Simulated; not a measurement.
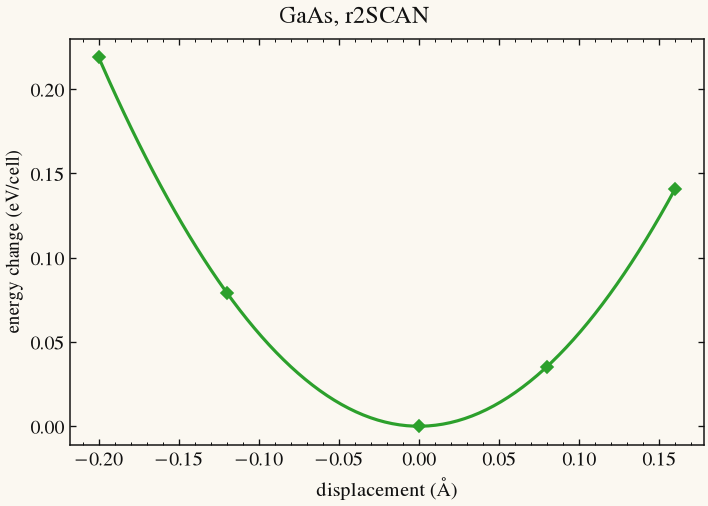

Method: one atom of a crystal moved along a line, all else fixed, by plane-wave density functional theory with PAW datasets, free energies less that of the undisturbed cell; scalar-relativistic. Level: r2SCAN, no spin polarisation.

wave cutoff 500 eV; k mesh 6×6×6; occupations Gaussian; smearing width 0.05 eV; k shift (0, 0, 0) (mesh steps); start relaxed; moved atom 5; direction (0, 0, 1) (Cartesian unit vector).

The given structure:
```yaml
crystal:
  lattice:
    - [5.66641, 0.00000, 0.00000]
    - [0.00000, -5.66641, 0.00000]
    - [0.00000, 0.00000, -5.66641]
  atoms:
    - { symbol: Ga, position: [0.00000, 0.00000, 0.00000] }
    - { symbol: Ga, position: [0.50000, 0.50000, 0.00000] }
    - { symbol: Ga, position: [0.50000, 0.00000, 0.50000] }
    - { symbol: Ga, position: [0.00000, 0.50000, 0.50000] }
    - { symbol: As, position: [0.75000, 0.75000, 0.75000] }
    - { symbol: As, position: [0.25000, 0.25000, 0.75000] }
    - { symbol: As, position: [0.25000, 0.75000, 0.25000] }
    - { symbol: As, position: [0.75000, 0.25000, 0.25000] }
```

Energy change against displacement for GaAs, space group F-43m (No. 216).

The energy rises on both sides of the starting structure, which is therefore the lowest of these points. The energy change is 0.2189 eV/cell at displacement −0.20 Å and 0.1406 eV/cell at 0.16 Å; the lowest computed point is at displacement 0.00 Å (0.0000 eV/cell).

Time and hardware: 5 of the runs behind this (r2SCAN single point; inputs of 8 atoms) took 67 s to 3.6 min of wall time each (median 2.7 min), on one thread of Arm Neoverse V1. Launch command: `dft run input.yaml --threads 1 --pin off --max-ram 2560MiB --backend cpu --events-out ev --progress --plain --runs-dir out`. The hosts were shared with other jobs. The program was a development build.
